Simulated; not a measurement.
GdTaO4: several calculations on one system

### Relaxation

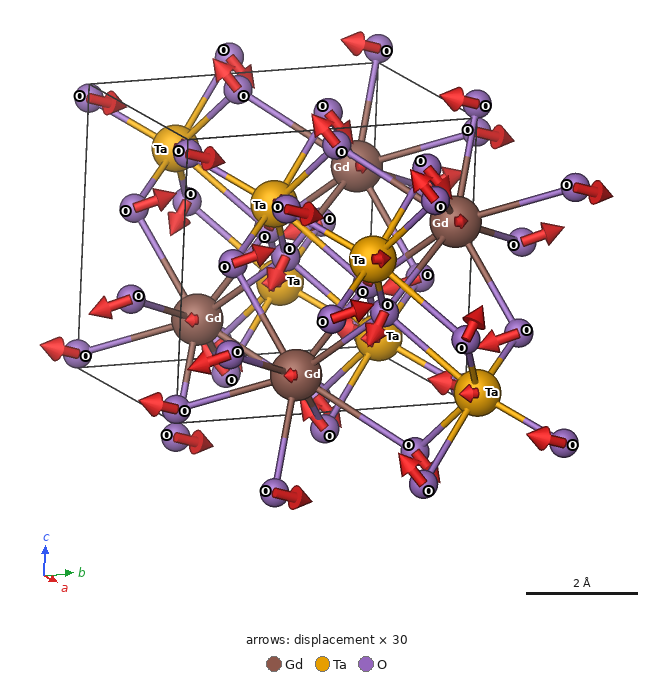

This is a relaxation of a crystal of GdTaO₄ (built on the GdTaO4-type type). The starting structure is drawn; red arrows show the displacements (the part carried along by the change of the cell is left out), magnified 30 times.

A ball-and-stick model of the cell of the calculation, repeated 2 × 1 × 1 with one cell outlined, seen slightly off an axis.

Case: volume × 1.020.

Computed with DFT r2SCAN, scalar-relativistic, plane waves, PAW.

The input:
```yaml
crystal:
  lattice:
    - [5.1664003095, 0.0, 0.6056535349]
    - [0.0, 5.5527089965, 0.0]
    - [-0.0003984339, 0.0, 5.3916629788]
  atoms:
    - { symbol: Gd, position: [0.5, 0.234164299, 0.25], spin: 7.56 }
    - { symbol: Gd, position: [0.5, 0.765835701, 0.75], spin: 7.56 }
    - { symbol: Ta, position: [0.0, 0.6912257193, 0.25] }
    - { symbol: Ta, position: [0.0, 0.3087742807, 0.75] }
    - { symbol: O, position: [0.2286728056, 0.5630168415, 0.4921697404] }
    - { symbol: O, position: [0.7713271944, 0.5630168415, 0.0078302596] }
    - { symbol: O, position: [0.7713271944, 0.4369831585, 0.5078302596] }
    - { symbol: O, position: [0.2286728056, 0.4369831585, 0.9921697404] }
    - { symbol: O, position: [0.2465903409, 0.9121974269, 0.1040674254] }
    - { symbol: O, position: [0.7534096591, 0.9121974269, 0.3959325746] }
    - { symbol: O, position: [0.7534096591, 0.0878025731, 0.8959325746] }
    - { symbol: O, position: [0.2465903409, 0.0878025731, 0.6040674254] }
basis:
  ecutwfc: 500
  ecutrho_ratio: 4
kpoints:
  mp_grid: { grid: [4, 4, 4] }
hamiltonian:
  xc: r2scan
scf:
  occupations: { method: gaussian, width: 0.05 }
output:
  forces: true
  stress: true
  eigenvalues: true
  populations: true
magnetization:
  spin_polarized: true
relax:
  f_tol: 0.01
  max_steps: 40
  cell: { stress_tol: 0.1, fix: [volume] }
```

Launched with:
```bash
dft run input.yaml --threads 4 --pin off --max-ram 8192MiB --backend cpu --events-out ev --progress --plain --runs-dir out
```

> Atoms of which element are displaced furthest, and by how much?

Oxygen: up to 0.028 Å, against 0.012 Å for tantalum.

> What happened in the run?

Over 6 accepted moves (7 points after the start) the energy falls by 1.1 meV per atom. The largest force component goes from 0.25 to 0.0031 eV/Å. Pressure: −4.34 GPa at the start and −2.95 GPa at the end. At 1 point the geometry stayed and the basis and grid were re-selected for the new cell (energy shift of less than 0.05 meV per atom at most each time). The largest moves relative to the cell, 0.028 Å, are those of O9, O10, O11 and O12. O12 goes roughly along [0 3 1]. By element the largest moves are O 0.028 Å, Ta 0.012 Å, Gd 0.008 Å. The drawn cell changes at constant volume: a 5.202 → 5.190 Å (−0.2 %), b 5.553 → 5.578 Å (+0.5 %), c 5.392 → 5.378 Å (−0.2 %). Among the contacts that change: Gd1–O5 2.570 → 2.602 Å, Ta3–O7 2.226 → 2.213 Å, Gd1–O10 2.407 → 2.419 Å, Gd1–O7 2.377 → 2.366 Å. The space group stays P2/c (No. 13). Cost: 3 min on 4 threads of Intel(R) Xeon(R) Platinum 8259CL CPU @ 2.50GHz (Skylake/Cascade Lake) (shared host), peak memory 1.5 GiB.

### Relaxation

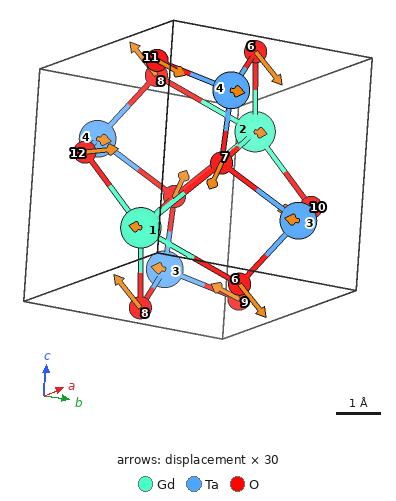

This is a relaxation of a crystal of GdTaO$_{4}$ (built on the GdTaO4-type type). The starting structure is drawn; orange arrows show the displacements (the part carried along by the change of the cell is left out), 30 times their true length.

Style: ball-and-stick. Shown: the cell of the calculation, from a free direction.

Case: volume × 1.040.

Level of theory: DFT r2SCAN, scalar-relativistic, plane waves, PAW.

Input file:
```yaml
crystal:
  lattice:
    - [5.1888533457, 0.0, 0.6066996625]
    - [0.0, 5.6142821515, 0.0]
    - [-0.0018558767, 0.0, 5.4133934796]
  atoms:
    - { symbol: Gd, position: [0.5, 0.2326674491, 0.25], spin: 7.56 }
    - { symbol: Gd, position: [0.5, 0.7673325509, 0.75], spin: 7.56 }
    - { symbol: Ta, position: [0.0, 0.6890468522, 0.25] }
    - { symbol: Ta, position: [0.0, 0.3109531478, 0.75] }
    - { symbol: O, position: [0.2267862757, 0.5654634907, 0.4957381425] }
    - { symbol: O, position: [0.7732137243, 0.5654634907, 0.0042618575] }
    - { symbol: O, position: [0.7732137243, 0.4345365093, 0.5042618575] }
    - { symbol: O, position: [0.2267862757, 0.4345365093, 0.9957381425] }
    - { symbol: O, position: [0.2472279059, 0.90751125, 0.1056406201] }
    - { symbol: O, position: [0.7527720941, 0.90751125, 0.3943593799] }
    - { symbol: O, position: [0.7527720941, 0.09248875, 0.8943593799] }
    - { symbol: O, position: [0.2472279059, 0.09248875, 0.6056406201] }
basis:
  ecutwfc: 500
  ecutrho_ratio: 4
kpoints:
  mp_grid: { grid: [4, 4, 4] }
hamiltonian:
  xc: r2scan
scf:
  occupations: { method: gaussian, width: 0.05 }
output:
  forces: true
  stress: true
  eigenvalues: true
  populations: true
  write_density: true
  write_potential: true
  elf: true
  volumetric_format: npy
magnetization:
  spin_polarized: true
relax:
  f_tol: 0.01
  max_steps: 40
  cell: { stress_tol: 0.1, fix: [volume] }
```

Launched with:
```bash
dft run input.yaml --threads 4 --pin off --max-ram 8192MiB --backend cpu --events-out ev --progress --plain --runs-dir out
```

Which element moves most?

Oxygen: up to 0.033 Å, against 0.013 Å for tantalum.

Describe the change and its energy.

The largest moves relative to the cell, 0.033 Å, are those of O5, O6, O7 and O8. O8 goes roughly along [−1 −1 2]. Largest moves by element: O 0.033 Å, Ta 0.013 Å, Gd 0.012 Å. The drawn cell changes at constant volume: a 5.224 → 5.211 Å (−0.3 %), b 5.614 → 5.646 Å (+0.6 %), c 5.413 → 5.395 Å (−0.3 %), β 83.4° → 83.5°. Among the contacts that change: Gd1–O5 2.619 → 2.664 Å, Gd1–O7 2.381 → 2.366 Å, Ta3–O7 2.228 → 2.213 Å, Gd1–O10 2.434 → 2.447 Å. The space group stays P2/c (No. 13). After 6 accepted moves (7 points after the start) the energy has fallen by 1.2 meV per atom. Largest force component: 0.25 eV/Å at the start, 0.002 eV/Å at the end. The pressure goes from −6.87 to −5.35 GPa. At 1 point the geometry stayed and the basis and grid were re-selected for the new cell (energy shift of less than 0.05 meV per atom at most each time).

### Distortion

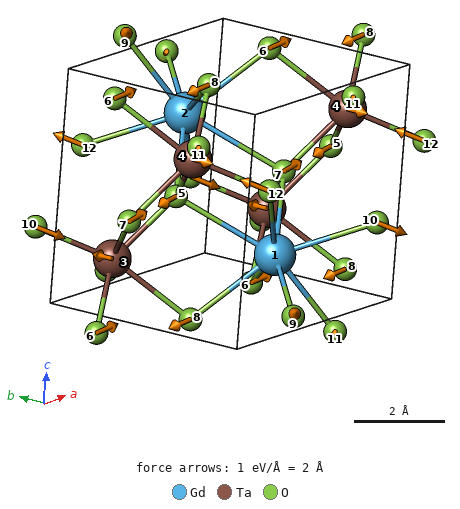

A changed version of solid GdTaO4 (built on the GdTaO4-type type), with the computed forces as orange arrows. Besides, the cell is strained by +2.0 % roughly along a and none across it (volume +2.0 %). The picture is a ball-and-stick view of the cell of the calculation, seen from a free direction.

Method: DFT r2SCAN, scalar-relativistic, plane waves, PAW. Settings: plane-wave cutoff 500 eV; k-point mesh 4 × 4 × 4; occupations gaussian; smearing width 0.05 eV; collinear spin.

### Where do the forces point?

The atoms keep their fractional coordinates. No relaxation follows. It costs 6.5 meV per atom. Pressure: −0.1 GPa before, −4.7 GPa after. The principal stresses (compression positive) are −2.9 GPa along c, −3.2 GPa along b, −8.1 GPa roughly along [3 0 −1]. The largest forces, 0.37 eV/Å, act on O9, O10, O11 and O12; on O12 it points along [−2 2 1]. The absolute magnetisation stays at 14.13 μB per cell. Among the bonded contacts that change: O–Ta 1.868 → 1.885 Å, Gd–O 2.361 → 2.378 Å, Gd–O 2.553 → 2.568 Å, Gd–O 2.321 → 2.335 Å. The space group stays P2/c (No. 13).
